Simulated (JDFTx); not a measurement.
# Geometry relaxation of MnS (part 2 of 3)

MnS (Fm-3m, 2 atoms in the cell); Kohn-Sham DFT of a periodic cell, PBE with D3(BJ), PseudoDojo-SR-PBE-0.5-standard, spin-polarised (JDFTx 1.7.0 (patched build)); cutoff 1306.15 eV, 4×4×4 k-mesh, fermi-dirac of 0.05 eV, collinear spins. The structure derives from an entry of the Crystallography Open Database.

Geometry of the input (Å; fractional positions):
```
0.0000  2.6045  2.6045
2.6045  0.0000  2.6045
2.6045  2.6045  0.0000
Mn 0.0000  0.0000  0.0000
S  0.5000  0.5000  0.5000
```

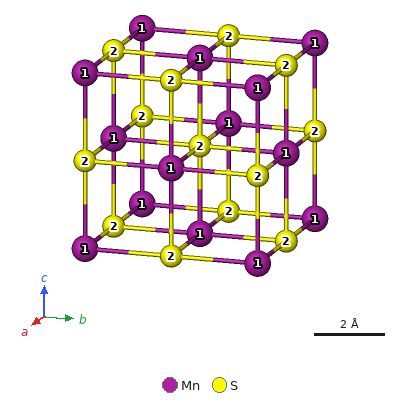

**Figure 1.** The starting structure (ball-and-stick view of the cell 4 times as large as that of the calculation, set on its symmetry axes, seen slightly off an axis; atoms are numbered from 1 in the order of the input). An atom can appear more than once, as a periodic image.

### Output, continued
```
-------- Electronic minimization -----------
Will mix electronic density at each iteration.
	FillingsUpdate:  mu: +0.396693349  nElectrons: 21.000000  magneticMoment: [ Abs: 4.22487  Tot: +4.22460 ]
	FillingsUpdate:  mu: +0.460626180  nElectrons: 21.000000  magneticMoment: [ Abs: 4.68291  Tot: +4.68261 ]
SCF: Cycle:  0   F: -114.231240557381724   dF: -2.962e-03   |Residual|: 8.399e-02   |deigs|: 1.093e-03
	FillingsUpdate:  mu: +0.447905699  nElectrons: 21.000000  magneticMoment: [ Abs: 4.38620  Tot: +4.37500 ]
SCF: Cycle:  1   F: -114.233083212426607   dF: -1.843e-03   |Residual|: 2.375e-02   |deigs|: 1.176e-02
	FillingsUpdate:  mu: +0.450053507  nElectrons: 21.000000  magneticMoment: [ Abs: 4.37785  Tot: +4.37496 ]
SCF: Cycle:  2   F: -114.233292383511497   dF: -2.092e-04   |Residual|: 7.395e-03   |deigs|: 2.905e-03
	FillingsUpdate:  mu: +0.449945098  nElectrons: 21.000000  magneticMoment: [ Abs: 4.37684  Tot: +4.37501 ]
SCF: Cycle:  3   F: -114.233293205267643   dF: -8.218e-07   |Residual|: 3.164e-03   |deigs|: 1.674e-04
	FillingsUpdate:  mu: +0.449798055  nElectrons: 21.000000  magneticMoment: [ Abs: 4.37709  Tot: +4.37500 ]
SCF: Cycle:  4   F: -114.233293606886491   dF: -4.016e-07   |Residual|: 8.436e-04   |deigs|: 1.492e-04
	FillingsUpdate:  mu: +0.449787474  nElectrons: 21.000000  magneticMoment: [ Abs: 4.37719  Tot: +4.37499 ]
SCF: Cycle:  5   F: -114.233293667861005   dF: -6.097e-08   |Residual|: 1.475e-04   |deigs|: 5.338e-05
	FillingsUpdate:  mu: +0.449791622  nElectrons: 21.000000  magneticMoment: [ Abs: 4.37716  Tot: +4.37500 ]
SCF: Cycle:  6   F: -114.233293683605339   dF: -1.574e-08   |Residual|: 6.042e-05   |deigs|: 5.046e-05
	FillingsUpdate:  mu: +0.449785266  nElectrons: 21.000000  magneticMoment: [ Abs: 4.37716  Tot: +4.37500 ]
SCF: Cycle:  7   F: -114.233293687933468   dF: -4.328e-09   |Residual|: 2.960e-05   |deigs|: 7.349e-05
	FillingsUpdate:  mu: +0.449781951  nElectrons: 21.000000  magneticMoment: [ Abs: 4.37717  Tot: +4.37500 ]
SCF: Cycle:  8   F: -114.233293689347917   dF: -1.414e-09   |Residual|: 5.057e-06   |deigs|: 6.484e-05
	FillingsUpdate:  mu: +0.449781934  nElectrons: 21.000000  magneticMoment: [ Abs: 4.37716  Tot: +4.37500 ]
SCF: Cycle:  9   F: -114.233293689811177   dF: -4.633e-10   |Residual|: 2.052e-06   |deigs|: 6.738e-05
	FillingsUpdate:  mu: +0.449781685  nElectrons: 21.000000  magneticMoment: [ Abs: 4.37716  Tot: +4.37500 ]
SCF: Cycle: 10   F: -114.233293689973991   dF: -1.628e-10   |Residual|: 1.223e-06   |deigs|: 6.688e-05
SCF: Converged (|Delta E|<1.000000e-09 for 2 iters).

Setting wave functions to eigenvectors of Hamiltonian

Computing DFT-D3 correction:
# coordination-number Mn 5.705
# coordination-number S 5.476
# diagonal-C6 Mn 236.24
# diagonal-C6 S 125.81
EvdW_6 =   -0.019707
EvdW_8 =   -0.013808
# Lattice vectors:
R =
[            0      4.73624      4.73624  ]
[      4.73624            0      4.73624  ]
[      4.73624      4.73624            0  ]
unit cell volume = 212.486

# Strain tensor in Cartesian coordinates:
[   -0.0377004            0            0  ]
[            0   -0.0377004            0  ]
[            0            0   -0.0377004  ]

# Stress tensor in Cartesian coordinates [Eh/a0^3]:
[ -0.000462139            0            0  ]
[            0 -0.000462139            0  ]
[            0            0 -0.000462139  ]

# Ionic positions in lattice coordinates:
ion Mn  -0.000000000000000   0.000000000000000  -0.000000000000000 1
ion S   0.500000000000000   0.500000000000000   0.500000000000000 1

# Forces in Cartesian coordinates:
force Mn   0.000000000000000  -0.000000000000000  -0.000000000000000 1
force S   0.000000000000000  -0.000000000000000  -0.000000000000000 1

# Energy components:
   Eewald =      -73.5183098985798722
       EH =       34.5586534158962095
     Eloc =     -106.1286531278622789
      Enl =       -5.9495374936297951
     EvdW =       -0.0335150637555132
      Exc =      -21.5585191748183824
 Exc_core =        5.7625318837798742
       KE =       52.6345841956161280
-------------------------------------
     Etot =     -114.2327652633536275
       TS =        0.0005284266203576
-------------------------------------
        F =     -114.2332936899739906

LatticeMinimize: Iter:   2  F: -114.233293689973991  |grad|_K:  2.743e-02  alpha:  1.000e+00  linmin:  1.000e+00

#--- Lowdin population analysis ---
# oxidation-state Mn +0.927
# magnetic-moments Mn +4.179
# oxidation-state S -0.762
# magnetic-moments S +0.173

Computing DFT-D3 correction:
# coordination-number Mn 5.236
# coordination-number S 5.065
# diagonal-C6 Mn 239.56
# diagonal-C6 S 125.81
EvdW_6 =   -0.018514
EvdW_8 =   -0.013000

-------- Electronic minimization -----------
Will mix electronic density at each iteration.
	FillingsUpdate:  mu: +0.449781685  nElectrons: 21.000000  magneticMoment: [ Abs: 4.68456  Tot: +4.68224 ]
	FillingsUpdate:  mu: +0.411409118  nElectrons: 21.000000  magneticMoment: [ Abs: 4.37726  Tot: +4.37500 ]
SCF: Cycle:  0   F: -114.230512882527520   dF: -1.173e-04   |Residual|: 2.510e-02   |deigs|: 4.952e-04
	FillingsUpdate:  mu: +0.417218177  nElectrons: 21.000000  magneticMoment: [ Abs: 4.38603  Tot: +4.38420 ]
SCF: Cycle:  1   F: -114.231359984812713   dF: -8.471e-04   |Residual|: 1.138e-02   |deigs|: 6.491e-03
	FillingsUpdate:  mu: +0.415726985  nElectrons: 21.000000  magneticMoment: [ Abs: 4.41409  Tot: +4.41188 ]
SCF: Cycle:  2   F: -114.231483694098841   dF: -1.237e-04   |Residual|: 2.916e-03   |deigs|: 2.100e-03
	FillingsUpdate:  mu: +0.415692501  nElectrons: 21.000000  magneticMoment: [ Abs: 4.42955  Tot: +4.42690 ]
SCF: Cycle:  3   F: -114.231485691944158   dF: -1.998e-06   |Residual|: 1.324e-03   |deigs|: 3.269e-04
	FillingsUpdate:  mu: +0.415800736  nElectrons: 21.000000  magneticMoment: [ Abs: 4.43264  Tot: +4.43011 ]
SCF: Cycle:  4   F: -114.231486139183517   dF: -4.472e-07   |Residual|: 6.609e-04   |deigs|: 1.138e-04
	FillingsUpdate:  mu: +0.415892693  nElectrons: 21.000000  magneticMoment: [ Abs: 4.43335  Tot: +4.43084 ]
SCF: Cycle:  5   F: -114.231486237013044   dF: -9.783e-08   |Residual|: 2.055e-04   |deigs|: 1.047e-04
	FillingsUpdate:  mu: +0.415869965  nElectrons: 21.000000  magneticMoment: [ Abs: 4.43268  Tot: +4.43013 ]
SCF: Cycle:  6   F: -114.231486265719482   dF: -2.871e-08   |Residual|: 5.766e-05   |deigs|: 3.620e-05
	FillingsUpdate:  mu: +0.415865706  nElectrons: 21.000000  magneticMoment: [ Abs: 4.43245  Tot: +4.42989 ]
SCF: Cycle:  7   F: -114.231486272232175   dF: -6.513e-09   |Residual|: 2.529e-05   |deigs|: 2.648e-05
	FillingsUpdate:  mu: +0.415869213  nElectrons: 21.000000  magneticMoment: [ Abs: 4.43251  Tot: +4.42995 ]
SCF: Cycle:  8   F: -114.231486274554399   dF: -2.322e-09   |Residual|: 1.932e-05   |deigs|: 2.626e-05
	FillingsUpdate:  mu: +0.415871885  nElectrons: 21.000000  magneticMoment: [ Abs: 4.43255  Tot: +4.42999 ]
SCF: Cycle:  9   F: -114.231486275318488   dF: -7.641e-10   |Residual|: 7.095e-06   |deigs|: 2.391e-05
	FillingsUpdate:  mu: +0.415873410  nElectrons: 21.000000  magneticMoment: [ Abs: 4.43254  Tot: +4.42998 ]
SCF: Cycle: 10   F: -114.231486275456092   dF: -1.376e-10   |Residual|: 5.831e-06   |deigs|: 2.364e-05
SCF: Converged (|Delta E|<1.000000e-09 for 2 iters).

Setting wave functions to eigenvectors of Hamiltonian

Computing DFT-D3 correction:
# coordination-number Mn 5.236
# coordination-number S 5.065
# diagonal-C6 Mn 239.56
# diagonal-C6 S 125.81
EvdW_6 =   -0.018514
EvdW_8 =   -0.013000
LatticeMinimize: 	Wolfe criterion not satisfied: alpha: 1  (E-E0)/|gdotd0|: 0.268136  gdotd/gdotd0: -0.494217 (taking cubic step)

Computing DFT-D3 correction:
# coordination-number Mn 5.592
# coordination-number S 5.380
# diagonal-C6 Mn 239.55
# diagonal-C6 S 125.81
EvdW_6 =   -0.019507
EvdW_8 =   -0.013682

-------- Electronic minimization -----------
Will mix electronic density at each iteration.
	FillingsUpdate:  mu: +0.415873410  nElectrons: 21.000000  magneticMoment: [ Abs: 4.21217  Tot: +4.20974 ]
	FillingsUpdate:  mu: +0.445168225  nElectrons: 21.000000  magneticMoment: [ Abs: 4.43243  Tot: +4.42999 ]
SCF: Cycle:  0   F: -114.232794749319567   dF: -3.672e-04   |Residual|: 2.549e-02   |deigs|: 4.531e-04
	FillingsUpdate:  mu: +0.440044605  nElectrons: 21.000000  magneticMoment: [ Abs: 4.38038  Tot: +4.37559 ]
SCF: Cycle:  1   F: -114.233267461018812   dF: -4.727e-04   |Residual|: 8.906e-03   |deigs|: 5.225e-03
	FillingsUpdate:  mu: +0.441203115  nElectrons: 21.000000  magneticMoment: [ Abs: 4.37813  Tot: +4.37526 ]
SCF: Cycle:  2   F: -114.233318879579173   dF: -5.142e-05   |Residual|: 1.594e-03   |deigs|: 1.462e-03
	FillingsUpdate:  mu: +0.441267111  nElectrons: 21.000000  magneticMoment: [ Abs: 4.37762  Tot: +4.37519 ]
SCF: Cycle:  3   F: -114.233319584314387   dF: -7.047e-07   |Residual|: 6.085e-04   |deigs|: 1.679e-04
	FillingsUpdate:  mu: +0.441213450  nElectrons: 21.000000  magneticMoment: [ Abs: 4.37771  Tot: +4.37518 ]
SCF: Cycle:  4   F: -114.233319797929894   dF: -2.136e-07   |Residual|: 2.517e-04   |deigs|: 6.178e-05
	FillingsUpdate:  mu: +0.441191566  nElectrons: 21.000000  magneticMoment: [ Abs: 4.37774  Tot: +4.37519 ]
SCF: Cycle:  5   F: -114.233319822777730   dF: -2.485e-08   |Residual|: 9.756e-05   |deigs|: 2.937e-05
	FillingsUpdate:  mu: +0.441185014  nElectrons: 21.000000  magneticMoment: [ Abs: 4.37773  Tot: +4.37519 ]
SCF: Cycle:  6   F: -114.233319829669583   dF: -6.892e-09   |Residual|: 1.987e-05   |deigs|: 1.431e-05
	FillingsUpdate:  mu: +0.441183279  nElectrons: 21.000000  magneticMoment: [ Abs: 4.37772  Tot: +4.37519 ]
SCF: Cycle:  7   F: -114.233319831324877   dF: -1.655e-09   |Residual|: 7.792e-06   |deigs|: 9.110e-06
	FillingsUpdate:  mu: +0.441182350  nElectrons: 21.000000  magneticMoment: [ Abs: 4.37773  Tot: +4.37519 ]
SCF: Cycle:  8   F: -114.233319831927815   dF: -6.029e-10   |Residual|: 5.349e-06   |deigs|: 3.967e-05
	FillingsUpdate:  mu: +0.441181350  nElectrons: 21.000000  magneticMoment: [ Abs: 4.37773  Tot: +4.37519 ]
SCF: Cycle:  9   F: -114.233319832086082   dF: -1.583e-10   |Residual|: 1.575e-06   |deigs|: 3.101e-05
SCF: Converged (|Delta E|<1.000000e-09 for 2 iters).

Setting wave functions to eigenvectors of Hamiltonian

Computing DFT-D3 correction:
# coordination-number Mn 5.592
# coordination-number S 5.380
# diagonal-C6 Mn 239.55
# diagonal-C6 S 125.81
EvdW_6 =   -0.019507
EvdW_8 =   -0.013682
# Lattice vectors:
R =
[            0      4.76295      4.76295  ]
[      4.76295            0      4.76295  ]
[      4.76295      4.76295            0  ]
unit cell volume = 216.102

# Strain tensor in Cartesian coordinates:
[   -0.0322727            0            0  ]
[            0   -0.0322727            0  ]
[            0            0   -0.0322727  ]

# Stress tensor in Cartesian coordinates [Eh/a0^3]:
[  8.86326e-05            0            0  ]
[            0  8.86326e-05            0  ]
[            0            0  8.86326e-05  ]

# Ionic positions in lattice coordinates:
ion Mn  -0.000000000000000   0.000000000000000  -0.000000000000000 1
ion S   0.500000000000000   0.500000000000000   0.500000000000000 1

# Forces in Cartesian coordinates:
force Mn   0.000000000000000   0.000000000000000  -0.000000000000000 1
force S   0.000000000000000  -0.000000000000000   0.000000000000000 1

# Energy components:
   Eewald =      -73.1059668876272895
       EH =       34.7792063073065947
     Eloc =     -106.7476957665601986
      Enl =       -5.9553893973609764
     EvdW =       -0.0331880780317001
      Exc =      -21.5495554061501124
 Exc_core =        5.7625321570698196
       KE =       52.6172704643969098
-------------------------------------
     Etot =     -114.2327866069569779
       TS =        0.0005332251290996
-------------------------------------
        F =     -114.2333198320860816

LatticeMinimize: Iter:   3  F: -114.233319832086082  |grad|_K:  5.350e-03  alpha:  2.634e-01  linmin:  1.000e+00

#--- Lowdin population analysis ---
# oxidation-state Mn +0.933
# magnetic-moments Mn +4.191
# oxidation-state S -0.770
# magnetic-moments S +0.162

Computing DFT-D3 correction:
# coordination-number Mn 5.619
# coordination-number S 5.402
# diagonal-C6 Mn 239.54
# diagonal-C6 S 125.81
EvdW_6 =   -0.019584
EvdW_8 =   -0.013735

-------- Electronic minimization -----------
Will mix electronic density at each iteration.
	FillingsUpdate:  mu: +0.441181350  nElectrons: 21.000000  magneticMoment: [ Abs: 4.36062  Tot: +4.35809 ]
	FillingsUpdate:  mu: +0.443416086  nElectrons: 21.000000  magneticMoment: [ Abs: 4.37772  Tot: +4.37519 ]
SCF: Cycle:  0   F: -114.233385670822500   dF: -8.841e-07   |Residual|: 1.384e-03   |deigs|: 1.239e-05
	FillingsUpdate:  mu: +0.443084542  nElectrons: 21.000000  magneticMoment: [ Abs: 4.37766  Tot: +4.37513 ]
SCF: Cycle:  1   F: -114.233388581584251   dF: -2.911e-06   |Residual|: 5.312e-04   |deigs|: 3.685e-04
	FillingsUpdate:  mu: +0.443162432  nElectrons: 21.000000  magneticMoment: [ Abs: 4.37759  Tot: +4.37512 ]
[... 3 further cycles ...]
SCF: Cycle:  5   F: -114.233388827113970   dF: -4.166e-10   |Residual|: 7.057e-06   |deigs|: 8.863e-06
	FillingsUpdate:  mu: +0.443166692  nElectrons: 21.000000  magneticMoment: [ Abs: 4.37756  Tot: +4.37511 ]
SCF: Cycle:  6   F: -114.233388827250380   dF: -1.364e-10   |Residual|: 1.934e-06   |deigs|: 3.775e-05
SCF: Converged (|Delta E|<1.000000e-09 for 2 iters).

Setting wave functions to eigenvectors of Hamiltonian

Computing DFT-D3 correction:
# coordination-number Mn 5.619
# coordination-number S 5.402
# diagonal-C6 Mn 239.54
# diagonal-C6 S 125.81
EvdW_6 =   -0.019584
EvdW_8 =   -0.013735
# Lattice vectors:
R =
[            0      4.75674      4.75674  ]
[      4.75674            0      4.75674  ]
[      4.75674      4.75674            0  ]
unit cell volume = 215.258

# Strain tensor in Cartesian coordinates:
[   -0.0335347            0            0  ]
[            0   -0.0335347            0  ]
[            0            0   -0.0335347  ]

# Stress tensor in Cartesian coordinates [Eh/a0^3]:
[  7.44225e-05            0            0  ]
[            0  7.44225e-05            0  ]
[            0            0  7.44225e-05  ]

# Ionic positions in lattice coordinates:
ion Mn  -0.000000000000000   0.000000000000000  -0.000000000000000 1
ion S   0.500000000000000   0.500000000000000   0.500000000000000 1

# Forces in Cartesian coordinates:
force Mn  -0.000000000000000  -0.000000000000000   0.000000000000000 1
force S  -0.000000000000000  -0.000000000000000   0.000000000000000 1

# Energy components:
   Eewald =      -73.2014269988864044
       EH =       34.7280214355272534
     Eloc =     -106.6042214473933143
      Enl =       -5.9540335137440543
     EvdW =       -0.0333194567668720
      Exc =      -21.5516136632210049
 Exc_core =        5.7625321093029500
       KE =       52.6212046242044238
-------------------------------------
     Etot =     -114.2328569109770200
       TS =        0.0005319162733613
-------------------------------------
        F =     -114.2333888272503799

LatticeMinimize: Iter:   4  F: -114.233388827250380  |grad|_K:  4.475e-03  alpha:  1.000e+00  linmin: -1.000e+00

#--- Lowdin population analysis ---
# oxidation-state Mn +0.931
# magnetic-moments Mn +4.189
# oxidation-state S -0.768
# magnetic-moments S +0.165

Computing DFT-D3 correction:
# coordination-number Mn 5.737
# coordination-number S 5.504
# diagonal-C6 Mn 215.98
# diagonal-C6 S 125.81
EvdW_6 =   -0.018938
EvdW_8 =   -0.013214

-------- Electronic minimization -----------
Will mix electronic density at each iteration.
	FillingsUpdate:  mu: +0.443166692  nElectrons: 21.000000  magneticMoment: [ Abs: 4.30000  Tot: +4.29759 ]
	FillingsUpdate:  mu: +0.453431282  nElectrons: 21.000000  magneticMoment: [ Abs: 4.37753  Tot: +4.37511 ]
SCF: Cycle:  0   F: -114.231718207591925   dF: -1.845e-05   |Residual|: 6.695e-03   |deigs|: 6.773e-05
	FillingsUpdate:  mu: +0.451870748  nElectrons: 21.000000  magneticMoment: [ Abs: 4.37743  Tot: +4.37499 ]
SCF: Cycle:  1   F: -114.231778436726074   dF: -6.023e-05   |Residual|: 2.894e-03   |deigs|: 1.755e-03
	FillingsUpdate:  mu: +0.452269821  nElectrons: 21.000000  magneticMoment: [ Abs: 4.37712  Tot: +4.37497 ]
[... 4 further cycles ...]
SCF: Cycle:  6   F: -114.231785014068777   dF: -6.828e-10   |Residual|: 1.327e-05   |deigs|: 5.974e-06
	FillingsUpdate:  mu: +0.452309423  nElectrons: 21.000000  magneticMoment: [ Abs: 4.37703  Tot: +4.37497 ]
SCF: Cycle:  7   F: -114.231785014371710   dF: -3.029e-10   |Residual|: 2.611e-06   |deigs|: 4.573e-06
SCF: Converged (|Delta E|<1.000000e-09 for 2 iters).

Setting wave functions to eigenvectors of Hamiltonian

Computing DFT-D3 correction:
# coordination-number Mn 5.737
# coordination-number S 5.504
# diagonal-C6 Mn 215.98
# diagonal-C6 S 125.81
EvdW_6 =   -0.018938
EvdW_8 =   -0.013214
LatticeMinimize: 	Wolfe criterion not satisfied: alpha: 1  (E-E0)/|gdotd0|: 5.61664  gdotd/gdotd0: -39.7721 (taking cubic step)

Computing DFT-D3 correction:
# coordination-number Mn 5.682
# coordination-number S 5.457
# diagonal-C6 Mn 238.81
# diagonal-C6 S 125.81
EvdW_6 =   -0.019745
EvdW_8 =   -0.013843

-------- Electronic minimization -----------
Will mix electronic density at each iteration.
	FillingsUpdate:  mu: +0.452309423  nElectrons: 21.000000  magneticMoment: [ Abs: 4.41386  Tot: +4.41177 ]
	FillingsUpdate:  mu: +0.447489773  nElectrons: 21.000000  magneticMoment: [ Abs: 4.37705  Tot: +4.37497 ]
SCF: Cycle:  0   F: -114.233442533156094   dF: -4.259e-06   |Residual|: 3.074e-03   |deigs|: 1.760e-05
	FillingsUpdate:  mu: +0.448214065  nElectrons: 21.000000  magneticMoment: [ Abs: 4.37708  Tot: +4.37500 ]
SCF: Cycle:  1   F: -114.233455394567983   dF: -1.286e-05   |Residual|: 1.335e-03   |deigs|: 8.069e-04
	FillingsUpdate:  mu: +0.448028057  nElectrons: 21.000000  magneticMoment: [ Abs: 4.37721  Tot: +4.37502 ]
[... 3 further cycles ...]
SCF: Cycle:  5   F: -114.233456820428785   dF: -9.643e-10   |Residual|: 1.713e-05   |deigs|: 4.805e-06
	FillingsUpdate:  mu: +0.448010244  nElectrons: 21.000000  magneticMoment: [ Abs: 4.37726  Tot: +4.37502 ]
SCF: Cycle:  6   F: -114.233456820636846   dF: -2.081e-10   |Residual|: 6.331e-06   |deigs|: 2.048e-06
SCF: Converged (|Delta E|<1.000000e-09 for 2 iters).

Setting wave functions to eigenvectors of Hamiltonian

Computing DFT-D3 correction:
# coordination-number Mn 5.682
# coordination-number S 5.457
# diagonal-C6 Mn 238.81
# diagonal-C6 S 125.81
EvdW_6 =   -0.019745
EvdW_8 =   -0.013843
# Lattice vectors:
R =
[            0       4.7417       4.7417  ]
[       4.7417            0       4.7417  ]
[       4.7417       4.7417            0  ]
unit cell volume = 213.222

# Strain tensor in Cartesian coordinates:
[   -0.0365904            0            0  ]
[            0   -0.0365904            0  ]
[            0            0   -0.0365904  ]

# Stress tensor in Cartesian coordinates [Eh/a0^3]:
[ -6.93312e-05            0            0  ]
[            0 -6.93312e-05            0  ]
[            0            0 -6.93312e-05  ]

# Ionic positions in lattice coordinates:
ion Mn  -0.000000000000000   0.000000000000000  -0.000000000000000 1
ion S   0.500000000000000   0.500000000000000   0.500000000000000 1

# Forces in Cartesian coordinates:
force Mn   0.000000000000000   0.000000000000000  -0.000000000000000 1
force S   0.000000000000000  -0.000000000000000   0.000000000000000 1
```

Command: `jdftx -c 1 -i MnS.in -o MnS.out`.
